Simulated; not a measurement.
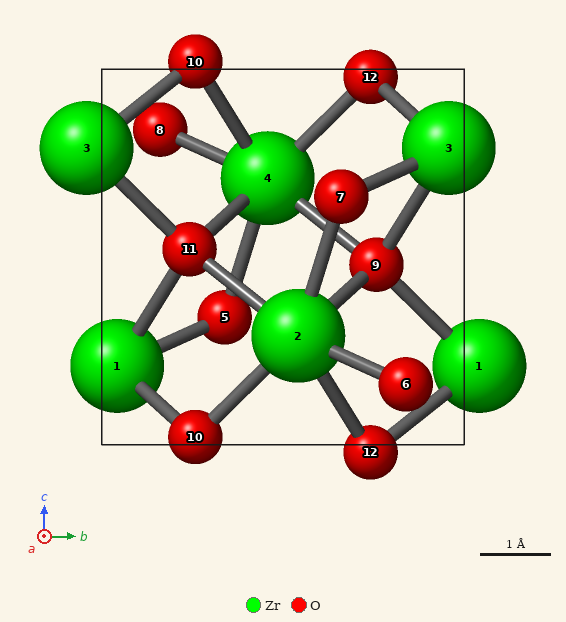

Fig. 1: The starting structure (ball-and-stick view of the cell of the calculation, along the a axis; atoms are numbered from 1 in the order of the input).

# Geometry relaxation, with input and output: ZrO$_{2}$ (part 1 of 2)

The run: geometry relaxation of ZrO$_{2}$ (P2₁/c, 12 atoms in the cell). Method and program: DFT, PBE, plane-wave PAW, default files, scalar-relativistic, no spin polarisation.

It belongs to a series of runs on one base structure; here: z stretched by +3 %, ions relaxed. Figures and captions count atoms from 1; the log counts them from 0 in places.

### The program's output
```
Warning: output.stress: scf.convergence.dr2_threshold = 1e-7 eV (the SCF's general default) is looser than the 1.2e-9 eV advised for a printed stress (1e-10 eV for each atom of the cell: 12). What an SCF threshold leaves in a stress goes as its square root, and in the free energy as the threshold itself, and one threshold admits the most on a small cell: of the crystals measured, under no hybrid functional and no lock of the moments, on runs that ended without the residual-converged pass, on stresses that held no estimate of that error, the worst erred by over 100 MPa in a component at 1e-7 eV an atom and by under 5 at 1e-10. Every solve of this run answers to scf.convergence.dr2_threshold, and the tensor of one is reported: a single SCF on the reported geometry and on this run's grids (its basis.xc_grid and basis.ecutrho_ratio typed), with scf.convergence.dr2_threshold at 1.2e-9 eV or tighter, prints it and tightens no other solve. Else set scf.convergence.dr2_threshold to 1.2e-9 eV or tighter. The threshold is an SCF's pass mark: one that does not reach it within its budget of iterations ends unconverged, or closes short of it on a stop that the run arms, and scf.convergence.dr2_threshold's page says what that costs each kind of run
Zr: output.efg is read without spin–orbit coupling, which moves field gradients at and beside such atoms by some per cent and up to a factor of two; PAW files take it under magnetization.noncollinear and magnetization.spin_orbit
Engine: dft, aarch64-unknown-linux-gnu
Pseudopotentials: kind: paw
Pseudopotential: Zr, paw, valence charge 12, recommended cutoff 420 eV (normal), Zr.paw
Pseudopotential: O, paw, valence charge 6, recommended cutoff 420 eV (normal), O.paw
Functional definition: PBE
  parameter kappa = 0.804
  parameter beta = 0.06672455060314922
  exchange = pbe_x(kappa = kappa, mu = beta*pi^2/3)
  correlation = pbe_c(beta = beta)
Crystal: 12 atoms, lattice volume = 144.610 Å³
Basis set: ecut = 420 eV, 2841 PW (Γ), exchange–correlation on 72×72×80 points (8 copies of the dense FFT grid, shifted against one another)
Bands: 60, of which v1, the nominal top of the filled ones, is band 48 counted from 1 (47 counted from 0)
Symmetry: 4 space group operations
Space group: P21/c (ITA 14), of the structure as read, at distance tolerance 5.2e-5 Å
k-points: 80 of 216
Non-local potential: Zr, projectors of the file, l = 0: 3, l = 1: 2, l = 2: 2, l = 3: 2
Non-local potential: O, projectors of the file, l = 0: 2, l = 1: 2, l = 2: 1
PAW form: soft (Blöchl's): semilocal exchange-correlation on the pseudo side does not see the compensation charge
PAW one-centre angular grid: Zr, 590 points (default); XC on 64 Gauss nodes
PAW one-centre angular grid: O, 110 points (default); XC on 64 Gauss nodes
Initial density: superposition of atomic densities (neutral atoms: chi_scale 0, normalization atom), corrected by the library's trained network
Initial wavefunctions: pseudopotential atomic-orbital guess
Functional: x = pbe(κ = 0.804, μ = 0.2195149727645171), c = pbe(β = 0.06672455060314922)
SCF iter   1: F=—  HF=-21296.049988 eV  |F-HF|=—  |Δ(HF+E_count)|=         —  Δρ=3.42e-3  dr2=5.20e-3  ethr=1.77e-3  ⟨swp⟩=5.2  Hψ=17968  notcnv=0  defer=17
preconditioner: auto → Resta (q_TF=auto, 2.548 Å⁻¹)  ε∞=4.1  [insulator: Δε(μ)=3.594 eV  Ē_g=16.554 eV  σ=0.020 eV  W_gap=1.00  n_scr=34 (ndim 8)  ℏωp=29.0 eV  f_vac=0.029  D(μ)=0.00/eV (n_scr^D=0)  ε∞_Penn≈4.1]
SCF iter   2: F=—  HF=-21296.050615 eV  |F-HF|=—  |Δ(HF+E_count)|=   6.27e-4  Δρ=1.78e-3  dr2=1.17e-3  ethr=5.41e-6  ⟨swp⟩=2.0  Hψ=9816  notcnv=0  defer=480
SCF iter   3: F=—  HF=-21296.051642 eV  |F-HF|=—  |Δ(HF+E_count)|=   1.03e-3  Δρ=6.85e-4  dr2=3.72e-4  ethr=1.22e-6  ⟨swp⟩=2.0  Hψ=6842  notcnv=0  defer=480
SCF iter   4: F=—  HF=-21296.051775 eV  |F-HF|=—  |Δ(HF+E_count)|=   1.33e-4  Δρ=9.89e-5  dr2=7.81e-6  ethr=3.88e-7  ⟨swp⟩=2.0  Hψ=6834  notcnv=0  defer=480
iter 5 did not close the SCF: its close was put off for the readings that it lacked (scf_convergence_deferred on its scf_iter line)
SCF iter   5: F=-21296.051784 eV  HF=-21296.051785 eV  |F-HF|=1.05e-6  |Δ(HF+E_count)|=   1.03e-5  Δρ=4.38e-5  dr2=2.19e-6  ethr=8.14e-9  ⟨swp⟩=2.0  Hψ=7559  notcnv=0  defer=480
SCF iter   6: F=-21296.051785 eV  HF=-21296.051785 eV  |F-HF|=2.87e-7  |Δ(HF+E_count)|=   2.03e-7  Δρ=2.18e-5  dr2=6.11e-7  ethr=2.28e-9  ⟨swp⟩=7.0  Hψ=31897  notcnv=0
SCF 1 converged in 6 iterations: F = -21296.051785 eV  dr2 = 6.11e-7
  greatest PAW one-centre occupation: 0.995 electrons in one spin orbital (limit 2), on the Zr atom at site 3 (counted from 0), in its partial waves of l = 0
relax step   1: F+E_penalty+E_count = -21296.05178469 eV  Δ(F+E_penalty+E_count) = +0.000e0 eV  max|allowed force component| = 1.610e-1 eV/Å  Δτ_max = 0.0000 Å  (6 SCF iters, dr2 threshold 1.00e-5 eV, accepted)
Initial density: handed on by an earlier stage of this run
Initial wavefunctions: those handed on with the density
iter 1 solved again at ethr=3.49e-6 eV; its pass at ethr=3.10e-3 eV (dr2=3.35e-3 eV) is discarded
SCF iter   1: F=—  HF=-21296.069370 eV  |F-HF|=—  |Δ(HF+E_count)|=         —  Δρ=1.93e-3  dr2=3.66e-3  ethr=3.49e-6  ⟨swp⟩=2.0  Hψ=13556  notcnv=0  defer=486
preconditioner: auto → Resta (q_TF=auto, 2.548 Å⁻¹)  ε∞=4.1  [insulator: Δε(μ)=3.608 eV  Ē_g=16.563 eV  σ=0.020 eV  W_gap=1.00  n_scr=34 (ndim 8)  ℏωp=29.0 eV  f_vac=0.028  D(μ)=0.00/eV (n_scr^D=0)  ε∞_Penn≈4.1]
SCF iter   2: F=—  HF=-21296.069224 eV  |F-HF|=—  |Δ(HF+E_count)|=   1.47e-4  Δρ=1.15e-3  dr2=1.35e-3  ethr=3.49e-6  ⟨swp⟩=1.0  Hψ=4314  notcnv=0  defer=486
SCF iter   3: F=—  HF=-21296.069245 eV  |F-HF|=—  |Δ(HF+E_count)|=   2.17e-5  Δρ=5.58e-4  dr2=3.86e-4  ethr=1.40e-6  ⟨swp⟩=2.0  Hψ=6554  notcnv=0  defer=486
SCF iter   4: F=—  HF=-21296.069169 eV  |F-HF|=—  |Δ(HF+E_count)|=   7.60e-5  Δρ=8.87e-5  dr2=6.03e-6  ethr=4.02e-7  ⟨swp⟩=2.0  Hψ=6554  notcnv=0  defer=486
SCF iter   5: F=—  HF=-21296.069177 eV  |F-HF|=—  |Δ(HF+E_count)|=   7.61e-6  Δρ=3.82e-5  dr2=1.69e-6  ethr=1.69e-9  ⟨swp⟩=9.4  Hψ=33904  notcnv=0
SCF iter   6: F=-21296.069177 eV  HF=-21296.069177 eV  |F-HF|=6.14e-9  |Δ(HF+E_count)|=   7.90e-8  Δρ=1.23e-5  dr2=1.77e-7  ethr=1.69e-9  ⟨swp⟩=9.1  Hψ=30628  notcnv=0
SCF 2 converged in 6 iterations: F = -21296.069177 eV  dr2 = 1.77e-7
relax step   2: F+E_penalty+E_count = -21296.06917688 eV  Δ(F+E_penalty+E_count) = -1.739e-2 eV  max|allowed force component| = 9.398e-2 eV/Å  Δτ_max = 0.0322 Å  (6 SCF iters, dr2 threshold 1.62e-6 eV, accepted)
SCF iter   1: F=—  HF=-21296.091639 eV  |F-HF|=—  |Δ(HF+E_count)|=         —  Δρ=6.36e-3  dr2=3.72e-2  ethr=3.99e-4  ⟨swp⟩=4.2  Hψ=10590  notcnv=0  defer=480
preconditioner: auto → Resta (q_TF=auto, 2.548 Å⁻¹)  ε∞=4.1  [insulator: Δε(μ)=3.707 eV  Ē_g=16.579 eV  σ=0.020 eV  W_gap=1.00  n_scr=34 (ndim 8)  ℏωp=29.0 eV  f_vac=0.029  D(μ)=0.00/eV (n_scr^D=0)  ε∞_Penn≈4.1]
SCF iter   2: F=—  HF=-21296.090188 eV  |F-HF|=—  |Δ(HF+E_count)|=   1.45e-3  Δρ=3.74e-3  dr2=1.36e-2  ethr=3.88e-5  ⟨swp⟩=2.0  Hψ=5898  notcnv=0  defer=480
SCF iter   3: F=—  HF=-21296.091038 eV  |F-HF|=—  |Δ(HF+E_count)|=   8.50e-4  Δρ=1.39e-3  dr2=2.34e-3  ethr=1.42e-5  ⟨swp⟩=2.0  Hψ=6899  notcnv=0  defer=480
SCF iter   4: F=—  HF=-21296.090654 eV  |F-HF|=—  |Δ(HF+E_count)|=   3.84e-4  Δρ=3.03e-4  dr2=7.77e-5  ethr=2.43e-6  ⟨swp⟩=2.0  Hψ=6494  notcnv=0  defer=480
SCF iter   5: F=—  HF=-21296.090681 eV  |F-HF|=—  |Δ(HF+E_count)|=   2.74e-5  Δρ=9.88e-5  dr2=9.48e-6  ethr=8.10e-8  ⟨swp⟩=2.0  Hψ=6826  notcnv=0  defer=480
SCF iter   6: F=—  HF=-21296.090684 eV  |F-HF|=—  |Δ(HF+E_count)|=   2.88e-6  Δρ=5.40e-5  dr2=3.25e-6  ethr=9.88e-9  ⟨swp⟩=2.0  Hψ=6866  notcnv=0  defer=480
SCF iter   7: F=-21296.090684 eV  HF=-21296.090684 eV  |F-HF|=1.45e-7  |Δ(HF+E_count)|=   3.31e-8  Δρ=1.70e-5  dr2=2.94e-7  ethr=5.75e-10  ⟨swp⟩=7.0  Hψ=32143  notcnv=0
SCF 3 converged in 7 iterations: F = -21296.090684 eV  dr2 = 2.94e-7
relax step   3: F+E_penalty+E_count = -21296.09068447 eV  Δ(F+E_penalty+E_count) = -2.151e-2 eV  max|allowed force component| = 1.406e-1 eV/Å  Δτ_max = 0.1018 Å  (7 SCF iters, dr2 threshold 5.52e-7 eV, accepted)
SCF iter   1: F=—  HF=-21296.093798 eV  |F-HF|=—  |Δ(HF+E_count)|=         —  Δρ=3.46e-3  dr2=1.03e-2  ethr=9.89e-5  ⟨swp⟩=4.2  Hψ=10702  notcnv=0  defer=483
preconditioner: auto → Resta (q_TF=auto, 2.548 Å⁻¹)  ε∞=4.1  [insulator: Δε(μ)=3.794 eV  Ē_g=16.579 eV  σ=0.020 eV  W_gap=1.00  n_scr=34 (ndim 8)  ℏωp=29.0 eV  f_vac=0.031  D(μ)=0.00/eV (n_scr^D=0)  ε∞_Penn≈4.1]
SCF iter   2: F=—  HF=-21296.093275 eV  |F-HF|=—  |Δ(HF+E_count)|=   5.23e-4  Δρ=1.97e-3  dr2=3.47e-3  ethr=1.08e-5  ⟨swp⟩=1.0  Hψ=5520  notcnv=0  defer=483
SCF iter   3: F=—  HF=-21296.093533 eV  |F-HF|=—  |Δ(HF+E_count)|=   2.58e-4  Δρ=9.20e-4  dr2=1.06e-3  ethr=3.61e-6  ⟨swp⟩=2.0  Hψ=6532  notcnv=0  defer=483
SCF iter   4: F=—  HF=-21296.093358 eV  |F-HF|=—  |Δ(HF+E_count)|=   1.76e-4  Δρ=1.74e-4  dr2=3.01e-5  ethr=1.10e-6  ⟨swp⟩=2.0  Hψ=6559  notcnv=0  defer=483
SCF iter   5: F=-21296.093373 eV  HF=-21296.093372 eV  |F-HF|=4.97e-7  |Δ(HF+E_count)|=   1.44e-5  Δρ=5.00e-5  dr2=2.88e-6  ethr=7.02e-9  ⟨swp⟩=10.0  Hψ=35494  notcnv=0
SCF 4 converged in 5 iterations: F = -21296.093373 eV  dr2 = 2.88e-6
  Residual-converged pass: ⟨swp⟩=1.0  Hψ=5121  notcnv=0  max |occ|·‖R‖ = 7.0e-9 eV (tolerance 1.0e-8 eV)  dr2=2.88e-6  dr2_onsite=1.21e-7  max |Δocc| = 0.0e0
relax step   4: F+E_penalty+E_count = -21296.09337259 eV  Δ(F+E_penalty+E_count) = -2.688e-3 eV  max|allowed force component| = 1.226e-1 eV/Å  Δτ_max = 0.0482 Å  (5 SCF iters, dr2 threshold 6.74e-6 eV, accepted)
SCF iter   1: F=—  HF=-21296.100097 eV  |F-HF|=—  |Δ(HF+E_count)|=         —  Δρ=1.86e-3  dr2=3.14e-3  ethr=1.27e-5  ⟨swp⟩=3.4  Hψ=12334  notcnv=0  defer=483
preconditioner: auto → Resta (q_TF=auto, 2.548 Å⁻¹)  ε∞=4.1  [insulator: Δε(μ)=3.755 eV  Ē_g=16.585 eV  σ=0.020 eV  W_gap=1.00  n_scr=34 (ndim 8)  ℏωp=29.0 eV  f_vac=0.029  D(μ)=0.00/eV (n_scr^D=0)  ε∞_Penn≈4.1]
SCF iter   2: F=—  HF=-21296.099466 eV  |F-HF|=—  |Δ(HF+E_count)|=   6.31e-4  Δρ=9.27e-4  dr2=6.82e-4  ethr=3.27e-6  ⟨swp⟩=2.0  Hψ=7466  notcnv=0  defer=483
SCF iter   3: F=—  HF=-21296.099377 eV  |F-HF|=—  |Δ(HF+E_count)|=   8.87e-5  Δρ=4.07e-4  dr2=1.81e-4  ethr=7.10e-7  ⟨swp⟩=2.0  Hψ=7302  notcnv=0  defer=483
SCF iter   4: F=-21296.099346 eV  HF=-21296.099346 eV  |F-HF|=5.71e-8  |Δ(HF+E_count)|=   3.19e-5  Δρ=8.21e-5  dr2=7.66e-6  ethr=1.19e-8  ⟨swp⟩=8.1  Hψ=35890  notcnv=0
SCF 5 converged in 4 iterations: F = -21296.099346 eV  dr2 = 7.66e-6
relax step   5: F+E_penalty+E_count = -21296.09934562 eV  Δ(F+E_penalty+E_count) = -5.973e-3 eV  max|allowed force component| = 4.323e-2 eV/Å  Δτ_max = 0.0143 Å  (4 SCF iters, dr2 threshold 1.14e-5 eV, accepted)
SCF iter   1: F=—  HF=-21296.099604 eV  |F-HF|=—  |Δ(HF+E_count)|=         —  Δρ=4.63e-4  dr2=1.96e-4  ethr=3.67e-6  ⟨swp⟩=2.0  Hψ=9178  notcnv=0  defer=479
preconditioner: auto → Resta (q_TF=auto, 2.548 Å⁻¹)  ε∞=4.0  [insulator: Δε(μ)=3.775 eV  Ē_g=16.589 eV  σ=0.020 eV  W_gap=1.00  n_scr=34 (ndim 8)  ℏωp=29.0 eV  f_vac=0.030  D(μ)=0.00/eV (n_scr^D=0)  ε∞_Penn≈4.0]
SCF iter   2: F=—  HF=-21296.099585 eV  |F-HF|=—  |Δ(HF+E_count)|=   1.96e-5  Δρ=2.47e-4  dr2=6.67e-5  ethr=2.05e-7  ⟨swp⟩=2.0  Hψ=7702  notcnv=0  defer=479
SCF iter   3: F=—  HF=-21296.099614 eV  |F-HF|=—  |Δ(HF+E_count)|=   2.97e-5  Δρ=1.63e-4  dr2=3.01e-5  ethr=6.95e-8  ⟨swp⟩=2.0  Hψ=6477  notcnv=0  defer=479
SCF iter   4: F=—  HF=-21296.099609 eV  |F-HF|=—  |Δ(HF+E_count)|=   5.21e-6  Δρ=2.22e-5  dr2=5.42e-7  ethr=3.13e-8  ⟨swp⟩=2.0  Hψ=6558  notcnv=0  defer=479
SCF iter   5: F=-21296.099610 eV  HF=-21296.099609 eV  |F-HF|=1.93e-8  |Δ(HF+E_count)|=   3.03e-7  Δρ=4.85e-6  dr2=2.98e-8  ethr=1.04e-10  ⟨swp⟩=8.0  Hψ=29690  notcnv=0
SCF 6 converged in 5 iterations: F = -21296.099610 eV  dr2 = 2.98e-8
relax step   6: F+E_penalty+E_count = -21296.09960951 eV  Δ(F+E_penalty+E_count) = -2.639e-4 eV  max|allowed force component| = 2.331e-2 eV/Å  Δτ_max = 0.0049 Å  (5 SCF iters, accepted)
SCF iter   1: F=—  HF=-21296.099627 eV  |F-HF|=—  |Δ(HF+E_count)|=         —  Δρ=1.45e-4  dr2=1.73e-5  ethr=6.02e-8  ⟨swp⟩=3.4  Hψ=12496  notcnv=0  defer=479
preconditioner: auto → Resta (q_TF=auto, 2.548 Å⁻¹)  ε∞=4.0  [insulator: Δε(μ)=3.766 eV  Ē_g=16.587 eV  σ=0.020 eV  W_gap=1.00  n_scr=34 (ndim 8)  ℏωp=29.0 eV  f_vac=0.030  D(μ)=0.00/eV (n_scr^D=0)  ε∞_Penn≈4.0]
SCF iter   2: F=—  HF=-21296.099651 eV  |F-HF|=—  |Δ(HF+E_count)|=   2.40e-5  Δρ=6.44e-5  dr2=3.73e-6  ethr=1.80e-8  ⟨swp⟩=2.1  Hψ=7038  notcnv=0  defer=479
SCF iter   3: F=—  HF=-21296.099650 eV  |F-HF|=—  |Δ(HF+E_count)|=   4.96e-7  Δρ=3.37e-5  dr2=9.20e-7  ethr=3.88e-9  ⟨swp⟩=2.0  Hψ=6115  notcnv=0  defer=479
SCF iter   4: F=-21296.099650 eV  HF=-21296.099650 eV  |F-HF|=1.40e-9  |Δ(HF+E_count)|=   6.11e-8  Δρ=4.54e-6  dr2=3.72e-8  ethr=1.04e-10  ⟨swp⟩=6.5  Hψ=30570  notcnv=0
SCF 7 converged in 4 iterations: F = -21296.099650 eV  dr2 = 3.72e-8
relax step   7: F+E_penalty+E_count = -21296.09965025 eV  Δ(F+E_penalty+E_count) = -4.074e-5 eV  max|allowed force component| = 4.996e-4 eV/Å  Δτ_max = 0.0010 Å  (4 SCF iters, accepted)
```

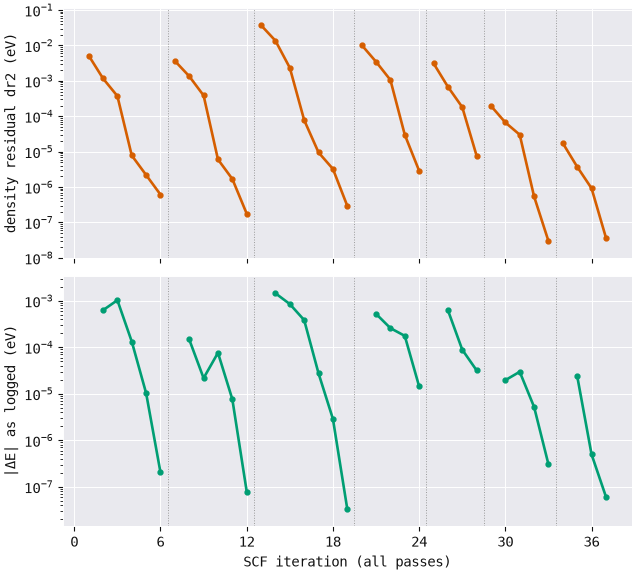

Fig. 2: Convergence of the self-consistent field: density residual dr2 and size of the energy change against the SCF iteration. The dotted lines part the SCF passes of the relaxation: geometry steps, rejected trials and re-solves on a re-selected basis. The 7 passes take 4 to 7 iterations each, 37 in all.

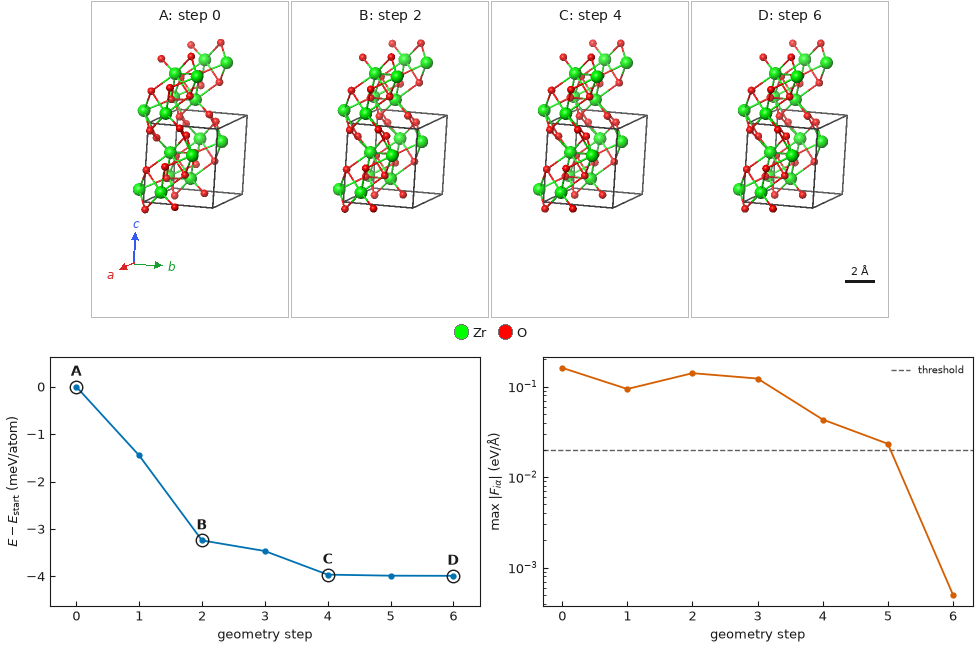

Fig. 3: Frames of the relaxation (ball-and-stick view of the cell of the calculation, repeated 2 × 1 × 2, seen slightly off an axis) above the curves, on which the letters mark them (the first geometry is step 0 here and step 1 in the log).

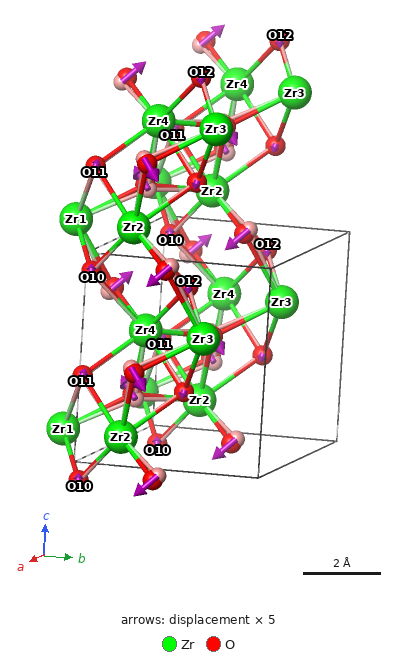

Fig. 4: Start (faint) and end (solid) with the displacements as pink arrows, magnified 5 times (ball-and-stick view of the cell of the calculation, repeated 2 × 1 × 2, seen slightly off an axis). The energy falls by 4.0 meV per atom in 6 geometry steps. Largest force component: 0.16 eV/Å at the start, 0.0005 eV/Å at the end. The largest moves, 0.17 Å, are those of O5, O6, O7 and O8. By element the largest moves are O 0.17 Å, Zr 0.01 Å. The lattice vectors keep their values. Distances before and after: Zr1–O12 2.269 → 2.310 Å, Zr1–O8 2.221 → 2.187 Å, Zr1–O10 2.189 → 2.156 Å, Zr1–O11 2.286 → 2.310 Å. Among the angles that change: Zr3–O12–Zr4 104.6° → 106.8°. The space group stays P2_1/c (No. 14). (Atoms are counted from 1 in the order of the input.)

```
NSCF: frozen V_eff on 80 k-points
the band table was solved once a step of the walk had ended and its energy, with any forces and stress, was formed, with the checks that follow a solve (22018 applications of the Hamiltonian). They found nothing against the state; the energy, forces and stress were not computed again (output.eigenvalues in the input reference)
SCF converged after 4 iterations
Free energy (F): -21296.099650 eV
Harris-Foulkes:  -21296.099650 eV  (|F-HF|=1.40e-9)
Internal energy: -21296.099650 eV  (E = F + TS)
E sigma→0 (E₀):  -21296.099650 eV
Fermi energy:    11.907742 eV
--- Per-component energies (eV) ---
  E_band       = -401.433592
  E_kinetic    = 2743.690307
  E_local      = -5166.776493  (includes V_loc(G=0)·N_el)
  E_nonlocal   = 685.600885
  E_hartree    = 1731.723845
  E_xc         = -1245.289942
  E_vxc        = -1527.700278  (∫ρ·V_xc dr)
  E_paw        = -13075.260801  (= ΣΔE_a)
  E_vpaw       = -599.716765  (= ΣTr[D̂ρ^β])
  E_aug_tail   = 0.019854  (compensation charges beyond the density's cutoff)
  E_ewald      = -6969.807305
  E_smearing   = -0.000000  (= −TS)
  E_closure    = -0.000000  (closes the sum)
  Σ components = -21296.099650   (vs F -21296.099650, Δ=0.00e0)
--- Forces (eV/Å), atoms counted from 1 ---
  atom   1  Zr     0.00049960     0.00019537    -0.00009205
  atom   2  Zr    -0.00049960     0.00019537     0.00009205
  atom   3  Zr    -0.00049960    -0.00019537     0.00009205
  atom   4  Zr     0.00049960    -0.00019537    -0.00009205
  atom   5  O     -0.00003351    -0.00026055    -0.00011432
  atom   6  O      0.00003351    -0.00026055     0.00011432
  atom   7  O      0.00003351     0.00026055     0.00011432
  atom   8  O     -0.00003351     0.00026055    -0.00011432
  atom   9  O     -0.00014394     0.00016167     0.00020591
  atom  10  O      0.00014394     0.00016167    -0.00020591
  atom  11  O      0.00014394    -0.00016167    -0.00020591
  atom  12  O     -0.00014394    -0.00016167     0.00020591
  max |Σ_I F_I| component: 2.17e-19 eV/Å
--- Stress (GPa, compression-positive) ---
        1.660326       0.000000      -0.274350
        0.000000       0.975927       0.000000
       -0.274350       0.000000      -3.085995
  P = ⅓ Tr σ = -0.1499 GPa (-1.499 kbar)
```

The run behind this (12 atoms in its input) needed 61 s of wall time on 4 threads of Arm Neoverse V2, with a peak memory of 0.95 GiB. Launch command: `dft run input.yaml --threads 4 --pin off --max-ram 8192MiB --backend cpu --events-out ev --progress --plain --runs-dir out`. The host was shared, and the program was a development build.
